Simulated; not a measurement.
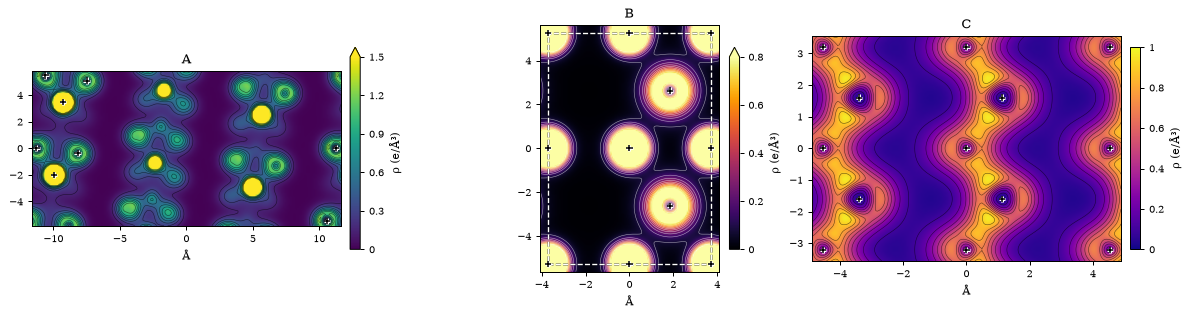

The valence pseudo-density of 3 systems, each on a plane through atoms (crosses mark nuclei in the plane).

Method: DFT PBE, scalar-relativistic, plane waves, PAW.

System 1: MoS2, the (111) plane of the conventional cell. Space group R3m; a cell that goes back to a database of computed crystals (as listed there, or changed since), not necessarily the ambient phase; computed without spin polarisation.

```xyz
9
Lattice="3.1852 0.0000 0.0000 -1.5926 2.7584 0.0000 0.0000 0.0000 22.3150" Properties=species:S:1:pos:R:3 pbc="T T T"
Mo    1.5926    0.9195    7.4333
Mo    0.0000    1.8390   14.8716
Mo    0.0000    0.0000   22.3101
S     0.0000    1.8390    1.5576
S     0.0000    0.0000    8.9958
S     1.5926    0.9195   16.4343
S     0.0000    0.0000    5.8709
S     1.5926    0.9195   13.3091
S     0.0000    1.8390   20.7476
```

System 2: BP, the (110) plane of the conventional cell. Space group F-43m.

```xyz
8
Lattice="4.5380 0.0000 0.0000 0.0000 4.5380 0.0000 0.0000 0.0000 4.5380" Properties=species:S:1:pos:R:3 pbc="T T T"
B     0.0000    2.2690    2.2690
B     2.2690    0.0000    2.2690
B     2.2690    2.2690    0.0000
B     0.0000    0.0000    0.0000
P     3.4035    1.1345    1.1345
P     1.1345    3.4035    1.1345
P     1.1345    1.1345    3.4035
P     3.4035    3.4035    3.4035
```

System 3: K2S, the (101) plane of the conventional cell. Space group Fm-3m; a cell that goes back to a database of computed crystals (as listed there, or changed since), not necessarily the ambient phase.

```
K S
1.0
     7.44981    0.00000    0.00000
     0.00000    7.44981    0.00000
     0.00000    0.00000    7.44981
K S
8 4
Direct
  0.75000 0.25000 0.25000
  0.25000 0.75000 0.25000
  0.25000 0.25000 0.75000
  0.75000 0.75000 0.75000
  0.25000 0.25000 0.25000
  0.75000 0.75000 0.25000
  0.75000 0.25000 0.75000
  0.25000 0.75000 0.75000
  0.00000 0.00000 0.00000
  0.50000 0.50000 0.00000
  0.50000 0.00000 0.50000
  0.00000 0.50000 0.50000
```

Question: Match each panel to its system.

Answer: Panel A is system 1, MoS2: the plane holds Mo and S. Mo–S (2.41 Å): ρ at the midpoint is about 0.6 e/Å³. Panel B is system 3, K2S: the plane holds K and S. K–S (3.23 Å): ρ is about 0.1 e/Å³ halfway. Panel C is system 2, BP: the plane holds B and P. B–P (1.97 Å): ρ at the midpoint is about 0.89 e/Å³.

Wall time of the runs: PBE single point (8 atoms), 2.5 s on 2 threads; PBE cell relaxation (2 runs, 3 atoms), 6.2 s to 4.6 min each on one thread. They ran on Arm Neoverse V2 or Intel Xeon Platinum 8488C (Sapphire Rapids), where recorded. Launch command of the longest: `dft run input.yaml --threads 1 --pin off --max-ram 2560MiB --backend cpu --events-out ev --progress --plain --runs-dir out`. Each time covers all that its run computed. Some hosts were shared, so the times are rough. The program was a development build.
